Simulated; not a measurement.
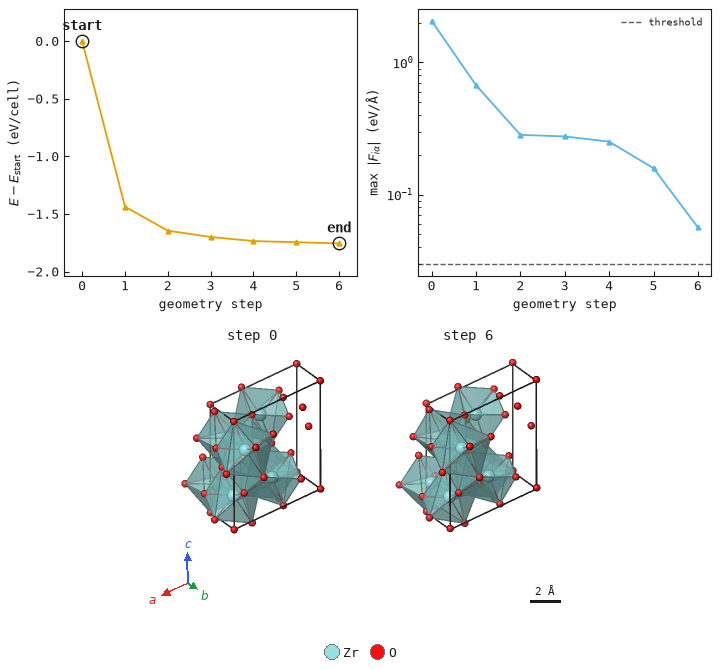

First and last geometry of a relaxation of a defect cell of composition Zr$_{7}$O$_{16}$ (cell charge −3), with the history of the run. A polyhedral model of the cell of the calculation, reduced to other axes (origin shifted), seen from a free direction. Lengths and directions refer to the drawn axes.

Level of theory: DFT, PBE, plane-wave PAW, default files, scalar-relativistic. (plane-wave cutoff 420 eV; k-point mesh 3 × 3 × 3; occupations fermi dirac; smearing width 0.01 eV; collinear spin; atoms relaxed in a fixed cell; force threshold 0.03 eV/Å; at most 40 steps)

Q: Read the history and describe the run.

A: The run was cut off at its time limit before it had confirmed the relaxation, so the last structure need not be the relaxed one. Over 6 geometry steps the energy falls by 1.755 eV per cell of the calculation. Largest force component: 2.1 eV/Å at the start, 0.056 eV/Å at the end. An O atom moves most: 0.55 Å roughly along [−3 −2 −1]. Largest moves by element: O 0.55 Å, Zr 0.16 Å. The lattice vectors keep their values. Among the contacts that change: O–Zr 2.173 → 2.491 Å, Zr–Zr 3.474 → 3.637 Å, O–Zr 2.236 → 2.100 Å, O–Zr 2.158 → 2.292 Å. Among the angles between lasting bonds that change: Zr–O–Zr 132.8° → 141.8°, Zr–O–Zr 100.3° → 109.2°, Zr–O–Zr 108.1° → 116.6°. The run took 28 min on 1 thread of AMD EPYC 7R43 64-Core Processor (Zen 3) (shared host), peak memory 1.4 GiB.

Limits of the set-up: the periodic images lie only 6.8 Å apart, so the values are limited by the cell's size; the cell is charged, on a uniform background, and energies carry no finite-size correction.
